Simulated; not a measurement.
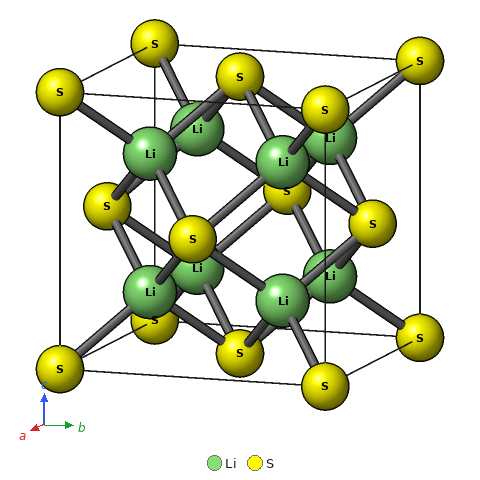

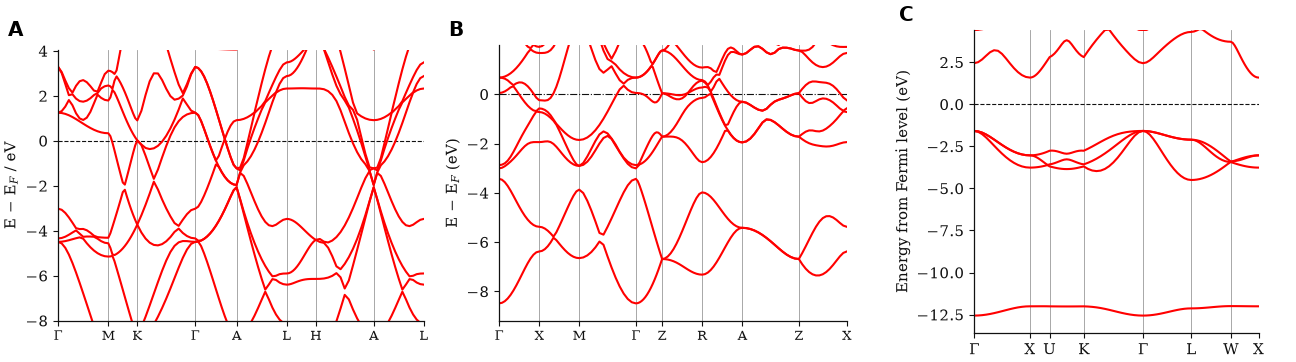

The first picture shows a structure, the second three computed band structures of different materials (energies from the Fermi level, put mid-gap where there is a gap). The structure was calculated with DFT, LDA, PAW with the program's default frozen-core files, scalar-relativistic, no spin polarisation.

> Which plot belongs to the structure shown?

C. The structure is Li2S, space group Fm-3m, 3 atoms in the cell, and the calculation gives a gap of 3.2 eV. The others: A is NbB2, space group P6/mmm (No. 191), 3 atoms in the cell (PBEsol, metal); B is ZrH, space group P4_2/mmc, 4 atoms in the cell (PBEsol, metal).

Run times: 3 timed runs behind this needed 15 to 53 s of wall time each, on one thread of Arm Neoverse V2 or Intel Xeon Platinum 8259CL (Skylake/Cascade Lake). Shared hosts; development build.
